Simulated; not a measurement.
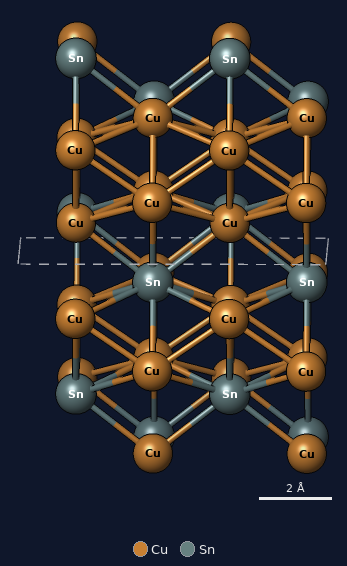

Energy scan for crystalline Cu3Sn (P6_3/mmc), in which the crystal is pulled apart rigidly along the normal of the (1 0 0) plane of the conventional cell, at a cut between a plane of Cu/Sn below and one of Cu/Sn above, 1.57 Å apart. One cut stands in each cell, which starts 9.4 Å high; nothing is relaxed, and the dashed outline marks the cut. The picture shows the perfect crystal around the cut (dashed). The picture is a ball-and-stick view of the layers on both sides of the cut, seen from the side, nearly along the cut plane.

Method: DFT PBEsol, scalar-relativistic, plane waves, PAW. Set-up: plane-wave cutoff 420 eV; k-point mesh 7 × 9 × 4; occupations gaussian; smearing width 0.15 eV; no spin polarisation. Energies (free energies at the smearing named) are counted from the relaxed crystal.

```
CELL_PARAMETERS angstrom
2.72694 -4.72320 0.00000
0.00000 0.00000 -4.29241
8.18083 4.72320 0.00000
ATOMIC_POSITIONS crystal
Cu 0.23419 0.25000 0.07806
Cu 0.73419 0.25000 0.57806
Cu 0.00000 0.75000 0.15612
Cu 0.50000 0.75000 0.65612
Cu 0.73419 0.75000 0.42194
Cu 0.23419 0.75000 0.92194
Cu 0.76581 0.25000 0.07806
Cu 0.26581 0.25000 0.57806
Cu 0.50000 0.25000 0.34388
Cu 0.00000 0.25000 0.84388
Cu 0.26581 0.75000 0.42194
Cu 0.76581 0.75000 0.92194
Sn 0.50000 0.75000 0.16667
Sn 0.00000 0.75000 0.66667
Sn 0.00000 0.25000 0.33333
Sn 0.50000 0.25000 0.83333
```

**What energies does the calculation give (the opening: 0.00, 0.50, 1.00, 2.00, 3.00, 6.00 Å)?**

```
opening (Å)  ΔE per area (J/m²)
       0.00               0.000
       0.50               0.479
       1.00               1.183
       2.00               1.913
       3.00               2.117
       6.00               2.166
```

At the widest opening, 6.00 Å, the energy has risen by 2.166 J/m², where the curve has levelled off: this is the ideal work of separation, the sum of the two unrelaxed surface energies of a slab 9.4 Å thick. The steepest rise lies between 0.50 Å and 1.00 Å, with a mean traction of about 14 GPa.

The computed profile:

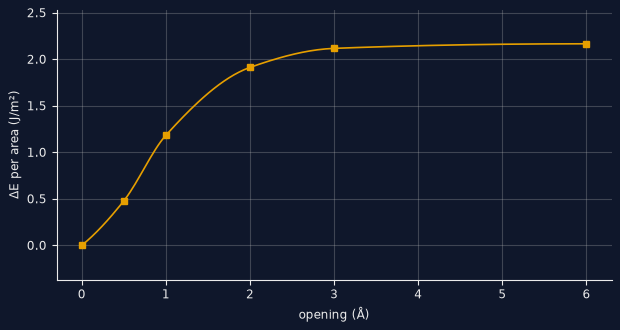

Cost: 6 of the runs behind this (PBEsol single point; inputs of 16 atoms) took 70 s to 3.3 min of wall time each (median 88 s), on 2 threads of Arm Neoverse V2. Launch command: `dft run input.yaml --threads 2 --pin off --max-ram 5120MiB --backend cpu --events-out ev --progress --plain --runs-dir out`. The hosts were shared with other jobs. The program was a development build.
